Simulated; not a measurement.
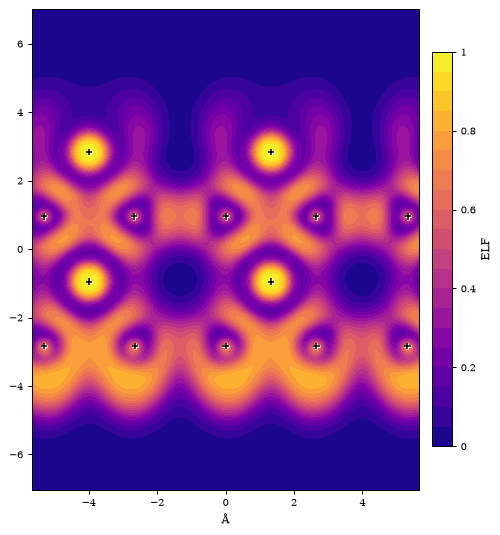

The electron localisation function on a plane through atoms (crosses mark nuclei in the plane).

Method: DFT PBEsol, scalar-relativistic, plane waves, PAW.

Candidates:
A. W (slab), a = 3.15 Å, b = 3.15 Å, c = 23.31 Å, α = 90.00°, β = 90.00°, γ = 90.00°. Relaxed with some atoms held in place (force components of up to 1.4 eV/Å remain on those).
B. CoSi2 (slab), a = 3.76 Å, b = 5.31 Å, c = 22.63 Å, α = 90.00°, β = 90.00°, γ = 90.00°. Relaxed with some atoms held in place (force components of up to 0.4 eV/Å remain on those); computed without spin polarisation.
C. W5N (slab), a = 3.15 Å, b = 3.15 Å, c = 25.31 Å, α = 90.00°, β = 90.00°, γ = 90.00°. Relaxed with some atoms held in place (force components of up to 1.7 eV/Å remain on those); computed without spin polarisation.

Q: Which candidate gave the map?

A: Candidate B: CoSi2 on the (100) plane of the calculation cell, a cut from vacuum to vacuum, which holds Si and Co. Co–Si (2.30 Å): the ELF peaks at about 0.70 in the valence shell of Si, 0.9 Å from its nucleus, and is about 0.50 at the midpoint.

Cost: 3 timed runs behind this (PBEsol relaxation; inputs of 5 to 12 atoms) needed 51 s to 1.9 min of wall time each, on 1 to 2 threads of Arm Neoverse V2 or Intel Xeon Platinum 8259CL (Skylake/Cascade Lake). The hosts were shared, and the program was a development build.
